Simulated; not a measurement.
Take the following structure.

```yaml
crystal:
  lattice:
    - [3.93247, 0.00000, 0.00000]
    - [0.00000, 3.93247, 0.00000]
    - [0.00000, 0.00000, 5.76146]
  atoms:
    - { symbol: Ge, position: [0.00000, 0.50000, 0.25000] }
    - { symbol: Ge, position: [0.50000, 0.50000, 0.50000] }
    - { symbol: Ge, position: [0.50000, 0.00000, 0.75000] }
    - { symbol: Ge, position: [0.00000, 0.00000, 0.00000] }
```

Question: Give a crystallographic description of this input.

Answer: The element is germanium. It belongs to space group I4_1/amd (No. 141) and has a body-centred tetragonal lattice. The cell holds four atoms. Each Ge atom is coordinated by four Ge in a tetrahedral arrangement at 2.44 Å. The bonds build a three-dimensional framework.

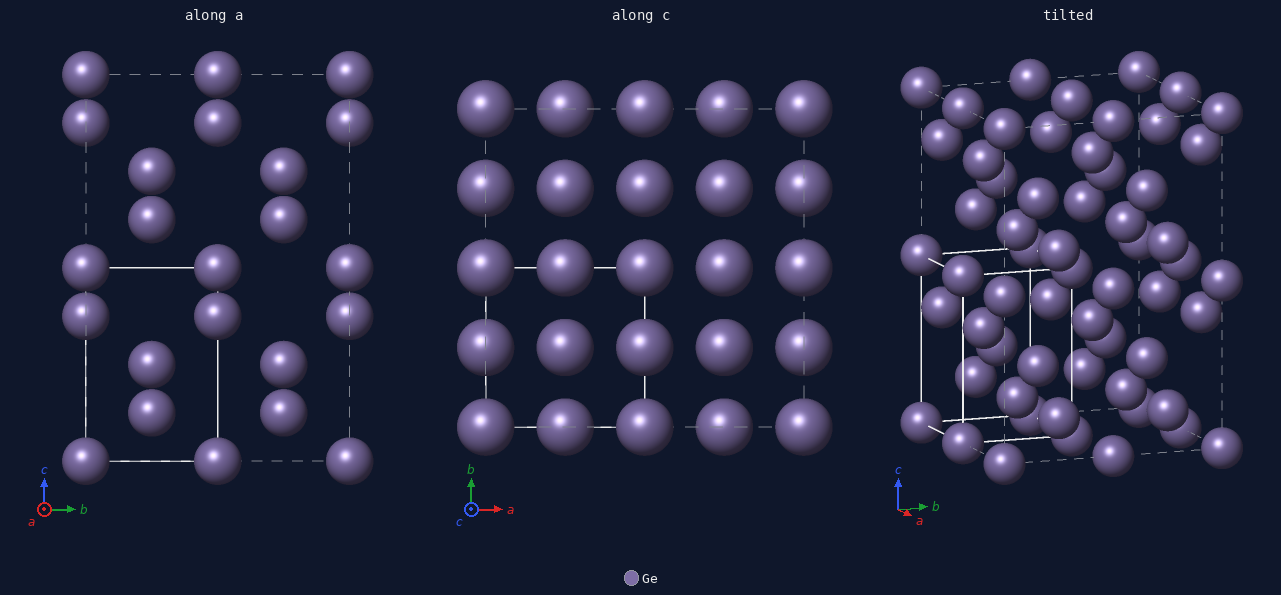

The figure gives a spheres-only picture of the atoms, viewed along the a axis, along the c axis and slightly off an axis. 2×2×2 cells are drawn; the solid outline is the conventional unit cell. Colours: germanium purple.

Source of the structure: a structure listed in the Materials Project. Later steps of the study changed the cell or its atoms. The program was used for an electronic-structure calculation on it.

Run time: the run behind this (4 atoms in its input, 3 SCF iterations) took 43 s on one thread of Intel Xeon Platinum 8259CL (Skylake/Cascade Lake), with a peak memory of 0.72 GiB. The command was `dft run input.yaml --threads 1 --pin off --max-ram 2560MiB --backend cpu --events-out ev --progress --plain --runs-dir out`. The host was shared with other jobs. The program was a development build.
